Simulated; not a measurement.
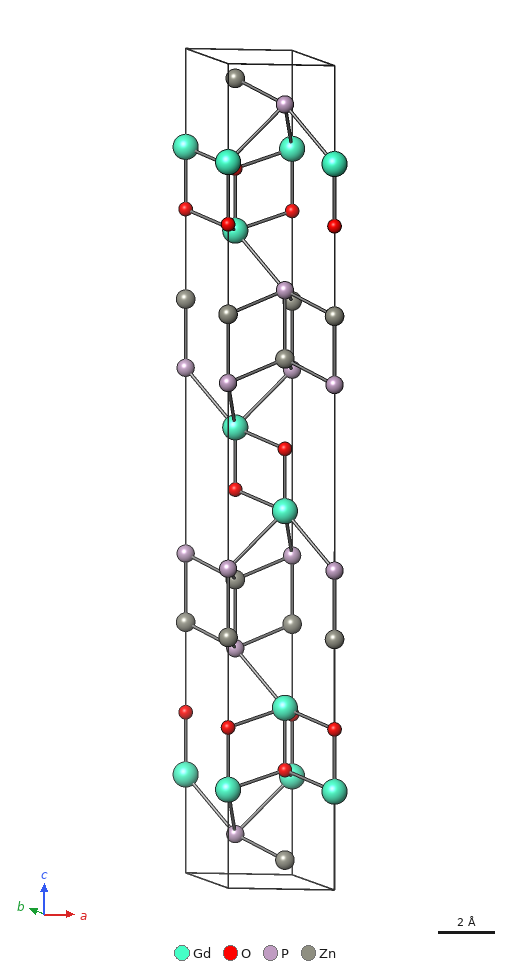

The figure gives a ball-and-stick picture of the atoms, viewed slightly off an axis. The conventional unit cell is drawn as a box.

Bonding distances used: Gd–O up to 2.88 Å, Gd–P up to 3.77 Å, P–Zn up to 2.98 Å (cut-off distances).

The composition is GdZnPO.

### What does the coordination shell of O look like?

Each O has four Gd in a distorted tetrahedral arrangement at about 2.3 Å.

### How do the bonded atoms link up through the crystal?

The bonds build a three-dimensional framework.

Provenance: a structure listed in the Materials Project. The atoms were relaxed in a fixed cell with DFT PBEsol+U, scalar-relativistic, plane waves, PAW.

Cost: the PBEsol+U relaxation behind this needed 58 s (wall time) on 8 threads of Intel Xeon 6975P-C (Granite Rapids). Shared host; development build.
